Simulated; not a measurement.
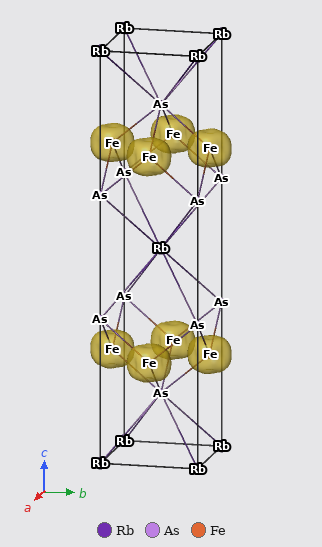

Figure 1: RbFe2As2. Isosurface of the spin density (up minus down) at +0.15 e/Å³ (yellow), seen slightly off an axis. Sticks mark near contacts.

Space group I4/mmm; a cell that goes back to a database of computed crystals (as listed there, or changed since), not necessarily the ambient phase; not relaxed (largest force 1.3 eV/Å); computed pressure about −8 GPa in this cell; spin-polarised.

Method: Kohn-Sham DFT of a periodic cell, PBEsol, built-in PAW.

In a PAW calculation such maps are meaningful between the atoms, not at the nuclei.

Describe the spin distribution.

The largest spin moments sit on Fe: +1.4 μB (×4) in one cell of 10 atoms, with smaller moments on other sites: As (up to −0.09 μB): parallel moments (a ferromagnetic arrangement) in this solution. The cell of the calculation (5 atoms) carries 2.5 μB of net spin moment.

Timing: the PBEsol single point behind this (5 atoms in its input) took 80 s of wall time on 2 threads of Arm Neoverse V2, with a peak memory of 0.91 GiB. The host was shared, so the time is rough. The program was a development build.
